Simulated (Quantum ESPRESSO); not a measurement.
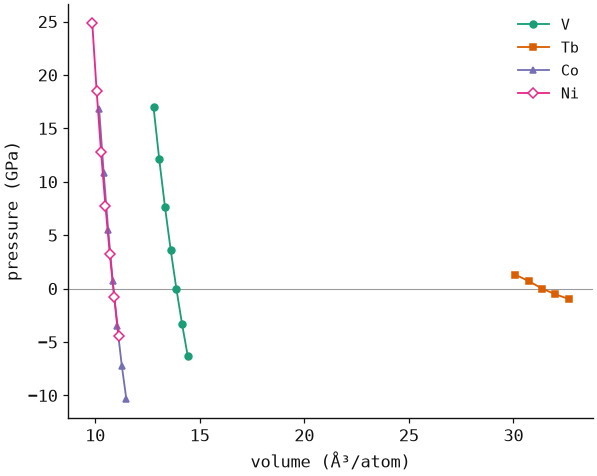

How it was computed, with Quantum ESPRESSO 7.5: plane-wave DFT, collinear spins; energies at scaled volumes of the given cell, shape and fractions fixed, counted from the fit's minimum, third-order Birch-Murnaghan fit. Level: PBE, collinear spin.

- occupations: Fermi–Dirac
- smearing width: 0.05 eV
- potentials: SSSP 1.3 efficiency PBE
- wave cutoff: 748.3 eV
- density cutoff: 5987 eV

**Figure.** Pressure against volume, with one curve for each element, for Co, Ni, Tb and V (all in space group Fm-3m (No. 225)).

Settings that differ: V: k mesh 12×12×12; Tb: k mesh 9×9×9; Co: k mesh 13×13×13; Ni: k mesh 13×13×13.

The fitted equilibrium volumes, smallest first, are Co 10.883, Ni 10.884, V 13.884, Tb 31.527 Å³/atom. The fitted bulk moduli, smallest first, are Tb 28.5, V 176.9, Ni 200.8, Co 218.6 GPa. For V, the pressure falls from 16.96 GPa at volume 12.79 Å³/atom to −6.31 GPa at 14.43 Å³/atom, and changes sign near 13.88 Å³/atom. For Tb, the pressure falls from 1.30 GPa at volume 30.08 Å³/atom to −0.98 GPa at 32.64 Å³/atom, and changes sign near 31.36 Å³/atom. For Co, the pressure falls from 16.84 GPa at volume 10.19 Å³/atom to −10.34 GPa at 11.49 Å³/atom, and changes sign near 10.88 Å³/atom.

Keep in mind: may lie on a higher state (Tb).

One of the inputs:
```
&CONTROL
  calculation = 'scf'
  prefix = 'pwscf'
  outdir = './tmp'
  pseudo_dir = './pseudo'
  tprnfor = .true.
  tstress = .true.
  disk_io = 'nowf'
/
&SYSTEM
  ibrav = 0
  nat = 1
  ntyp = 1
  ecutwfc = 55
  ecutrho = 440
  nbnd = 18
  occupations = 'smearing'
  smearing = 'fd'
  degauss = 0.00367493
  nspin = 2
  starting_magnetization(1) = 0.1176
/
&ELECTRONS
  conv_thr = 2d-10
  electron_maxstep = 120
  mixing_beta = 0.3
/
ATOMIC_SPECIES
Co    58.9332 Co_pbe_v1.2.uspp.F.UPF
CELL_PARAMETERS angstrom
   0.0000000000    1.7566572351    1.7566572351
   1.7566572351    0.0000000000    1.7566572351
   1.7566572351    1.7566572351    0.0000000000
ATOMIC_POSITIONS crystal
Co     0.0000000000    0.0000000000    0.0000000000
K_POINTS automatic
13 13 13 0 0 0
```

Run as:
```bash
OMP_NUM_THREADS=1 pw.x -in pw.in > pw.out
```

Time and hardware: 4 timed runs behind this (PBE equation of state) took 2.8 to 8.4 min of wall time each, on one thread of various Arm Neoverse and Intel Xeon processors. The hosts were shared with other jobs.
